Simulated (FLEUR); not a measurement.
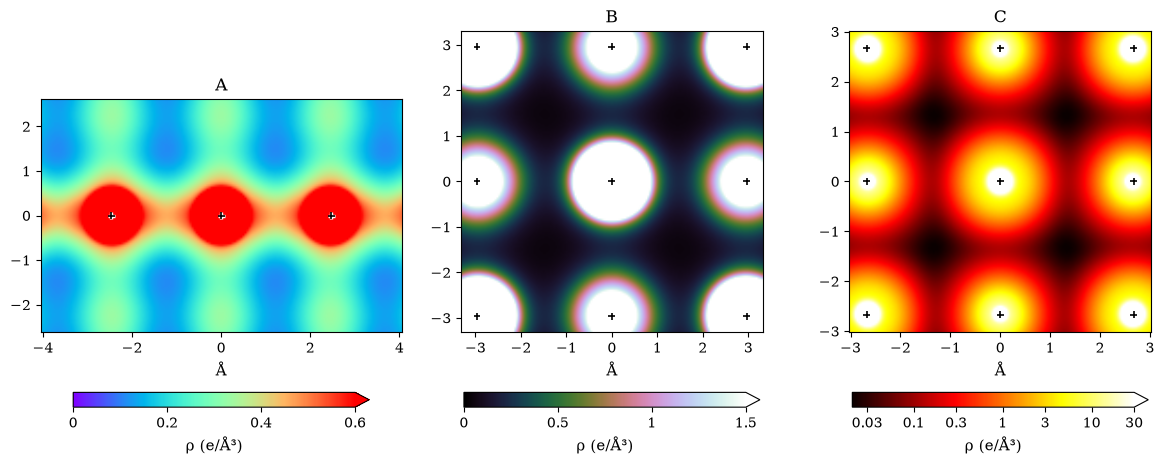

The electron density of 3 systems, each on a plane through atoms (crosses mark nuclei in the plane).

Method: Kohn-Sham DFT of a periodic cell, PBEsol, all-electron in FLEUR MaX-R8.1 (later development tree).

System 1: Si, the (110) plane of the conventional cell. Space group P6/mmm; a cell that goes back to a database of computed crystals (as listed there, or changed since), not necessarily the ambient phase.

```
Si
1.0
     2.62054    0.00000    0.00000
    -1.31027    2.26946    0.00000
     0.00000    0.00000    2.46635
Si
1
Direct
  0.00000 0.00000 0.00000
```

System 2: KF, the (010) plane of the conventional cell. Space group Fm-3m.

```cif
data_structure
_symmetry_space_group_name_H-M 'P 1'
_symmetry_Int_Tables_number 1
_cell_length_a 5.3437
_cell_length_b 5.3437
_cell_length_c 5.3437
_cell_angle_alpha 90.000
_cell_angle_beta 90.000
_cell_angle_gamma 90.000
_cell_volume 152.59
loop_
_atom_site_label
_atom_site_type_symbol
_atom_site_fract_x
_atom_site_fract_y
_atom_site_fract_z
_atom_site_occupancy
K1 K 0.00000 0.00000 0.00000 1
K2 K 0.50000 0.50000 0.00000 1
K3 K 0.50000 0.00000 0.50000 1
K4 K 0.00000 0.50000 0.50000 1
F1 F 0.50000 0.00000 0.00000 1
F2 F 0.00000 0.50000 0.00000 1
F3 F 0.00000 0.00000 0.50000 1
F4 F 0.50000 0.50000 0.50000 1
```

System 3: PbS, the (001) plane of the conventional cell. Space group Fm-3m.

Question: Match each panel to its system.

Answer: Panel A is system 1, Si: the plane holds Si. Si–Si (2.47 Å): the density is about 0.46 e/Å³ at the midpoint. Panel B is system 3, PbS: the plane holds Pb and S. Pb–S (2.97 Å): the density is about 0.22 e/Å³ at the midpoint. Panel C is system 2, KF: the plane holds K and F. K–F (2.67 Å): ρ is about 0.12 e/Å³ halfway.

Timing: 3 timed runs behind this (PBEsol single point) needed 22 to 70 s of wall time each, on one thread of various Arm Neoverse and Intel Xeon processors. Launch command: `inpgen -f crystal.txt -profile fastHighL; fleur_MPI`. The hosts were shared with other jobs, which can slow a run.
